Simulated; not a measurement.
**Mending a single-point calculation on AlN**

System: AlN (2 atoms in the cell).
Method of run 1: DFT, PBEsol, plane waves, PAW.

The structure derives from a Materials Project entry. Text and figures count atoms from 1; the logs count them from 0 in places.

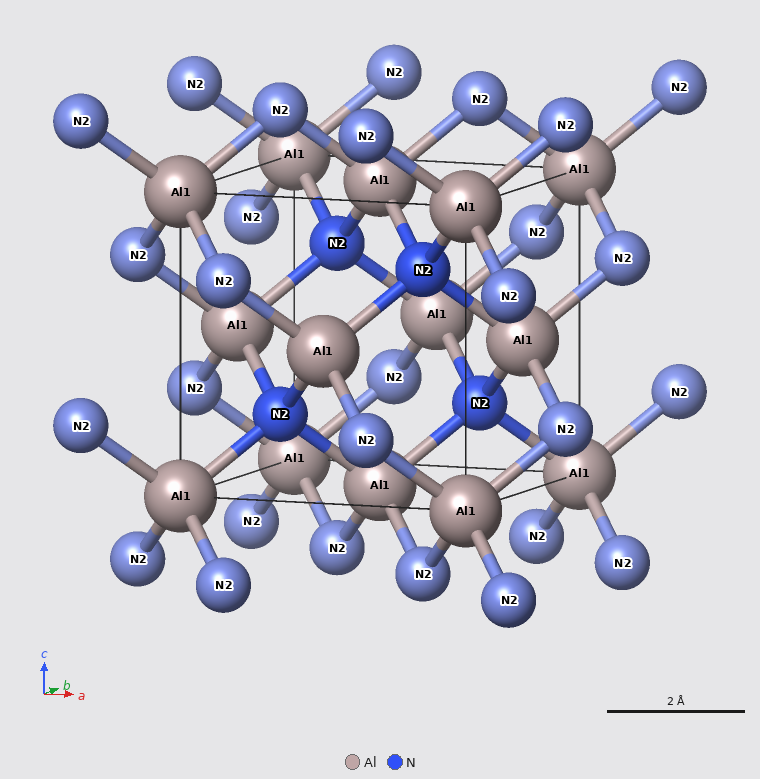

Fig. 1: The structure (ball-and-stick view of the cell 4 times as large as that of the calculation, set on its symmetry axes, seen slightly off an axis; neighbours outside the cell are drawn fainter; atoms are numbered from 1 in the order of the input).

## Input, run 1
```yaml
crystal:
  lattice:
    - [0.0, 2.2497317657, 2.2497317657]
    - [2.2497317657, 0.0, 2.2497317657]
    - [2.2497317657, 2.2497317657, 0.0]
  atoms:
    - { symbol: ALx, position: [0.0, 0.0, 0.0] }
    - { symbol: "N", position: [0.75, 0.75, 0.75] }
basis:
  ecutwfc: 420
kpoints:
  mp_grid: { grid: [10, 10, 10] }
hamiltonian:
  xc: pbesol
scf:
  occupations: { method: gaussian, width: 0.02 }
  max_iter: 80
output:
  forces: true
  eigenvalues: true
  stress: true
```

Command:
```bash
dft run input.yaml --threads 1 --pin off --max-ram 1331MiB --backend cpu --events-out ev --progress --plain --runs-dir out
```

Hardware: 1 CPU thread, shared host.

## Output (run 1)
```
Error: YAML parse error: error: line 7 column 17: `ALx` is not an element symbol (H … Og, case-exact)
 --> <input>:7:17
  |
5 |     - [2.2497317657, 2.2497317657, 0.0]
6 |   atoms:
7 |     - { symbol: ALx, position: [0.0, 0.0, 0.0] }
  |                 ^ `ALx` is not an element symbol (H … Og, case-exact)
8 |     - { symbol: "N", position: [0.75, 0.75, 0.75] }
9 | basis:
  |
```

> Diagnose this run and give a change of the input that cures it.

A setting was made wrong on purpose: an unknown element (`crystal.atoms[0].symbol`). The program refused the input: “YAML parse error: error: line 7 column 17: `ALx` is not an element symbol (H … Og, case-exact) --> <input>:7:17 | 5 | - [2.2497317657, 2.2497317657, 0.0] 6 | atoms: 7 | - { symbol: ALx, position: [0.0, 0.0, 0.0] } | ^ `ALx` is not an element symbol (H … Og, case-exact) 8 | - { symbol: "N", position: [0.75, 0.75, 0.75] …”

A run of the same system that converges differs from this input as follows (lines with − go, lines with + come):
```diff
-    - { symbol: ALx, position: [0.0, 0.0, 0.0] }
+    - { symbol: Al, position: [0.0, 0.0, 0.0] }
-  max_iter: 80
```

## Output, shortened to warnings, some set-up lines, iterations and results (run 2)
```
Basis set: ecut = 420 eV, 459 PW (Γ), exchange–correlation on 48×48×48 points (8 copies of the dense FFT grid, shifted against one another)
Symmetry: 24 space group operations
k-points: 47 of 1000 (time reversal used)
Initial density: superposition of atomic densities (neutral atoms: chi_scale 0, normalization atom), corrected by the library's trained network
[...]
SCF iter   1: F=—  HF=-905.836185 eV  |F-HF|=—  |Δ(HF+E_count)|=         —  Δρ=9.83e-3  dr2=2.42e-2  ethr=1.77e-3  ⟨swp⟩=5.1  Hψ=2824  notcnv=0
SCF iter   2: F=—  HF=-905.830010 eV  |F-HF|=—  |Δ(HF+E_count)|=   6.17e-3  Δρ=2.83e-3  dr2=2.27e-3  ethr=3.03e-4  ⟨swp⟩=2.0  Hψ=862  notcnv=0
SCF iter   3: F=—  HF=-905.829415 eV  |F-HF|=—  |Δ(HF+E_count)|=   5.95e-4  Δρ=3.83e-4  dr2=1.63e-5  ethr=2.84e-5  ⟨swp⟩=2.6  Hψ=684  notcnv=0
SCF iter   4: F=—  HF=-905.829452 eV  |F-HF|=—  |Δ(HF+E_count)|=   3.64e-5  Δρ=3.28e-5  dr2=1.09e-7  ethr=2.03e-7  ⟨swp⟩=1.5  Hψ=410  notcnv=0
SCF iter   5: F=-905.829452 eV  HF=-905.829452 eV  |F-HF|=2.31e-10  |Δ(HF+E_count)|=   3.68e-8  Δρ=3.07e-6  dr2=1.10e-9  ethr=1.36e-9  ⟨swp⟩=2.3  Hψ=555  notcnv=0
SCF iter   6: F=-905.829452 eV  HF=-905.829452 eV  |F-HF|=2.39e-12  |Δ(HF+E_count)|=  3.43e-10  Δρ=1.57e-7  dr2=3.54e-12  ethr=1.38e-11  ⟨swp⟩=1.0  Hψ=1030  notcnv=0
SCF 1 converged in 6 iterations: F = -905.829452 eV  dr2 = 3.54e-12
SCF converged after 6 iterations
Free energy (F): -905.829452 eV
Harris-Foulkes:  -905.829452 eV  (|F-HF|=2.39e-12)
Internal energy: -905.829452 eV  (E = F + TS)
E sigma→0 (E₀):  -905.829452 eV
Fermi energy:    7.549733 eV
--- Per-component energies (eV) ---
  E_band       = 8.632141
  E_kinetic    = 155.026037
  E_local      = -229.765253  (includes V_loc(G=0)·N_el)
  E_nonlocal   = 54.966688
  E_hartree    = 78.557173
  E_xc         = -99.535580
  E_vxc        = -105.992373  (∫ρ·V_xc dr)
  E_paw        = -577.189186  (= ΣΔE_a)
  E_vpaw       = -22.717397  (= ΣTr[D̂ρ^β])
  E_aug_tail   = 0.000093  (compensation charges beyond the density's cutoff)
  E_ewald      = -287.936662
  E_core_change = 0.047238  (= ΣΔE_core)
  E_smearing   = -0.000000  (= −TS)
  E_closure    = 0.000000  (closes the sum)
  Σ components = -905.829452   (vs F -905.829452, Δ=0.00e0)
--- Forces (eV/Å), atoms counted from 1 ---
  atom   1  Al    -0.00000000     0.00000000     0.00000000
  atom   2  N      0.00000000    -0.00000000    -0.00000000
  max |Σ_I F_I| component: 1.39e-16 eV/Å
--- Stress (GPa, compression-positive) ---
      -14.040533      -0.000000      -0.000000
       -0.000000     -14.040533       0.000000
        0.000000       0.000000     -14.040533
  P = ⅓ Tr σ = -14.0405 GPa (-140.405 kbar)
```

## The two runs side by side

| quantity | run 1 | run 2 |
| --- | --- | --- |
| outcome | refused | converged |
| free energy per atom (eV) | – | −452.9147 |
| gap on the mesh (eV) | – | 3.15 |
| pressure (GPa) | – | −14.04 |
| volume per atom (Å³) | – | 11.39 |
| largest force (eV/Å) | – | 0.000 |
| SCF iterations | – | 6 |
| irreducible k-points | – | 47 |
| plane waves at Γ | – | 459 |

Notes on run 2: The cell is under a tension of 14.0 GPa at this level, so it is not at its equilibrium volume.
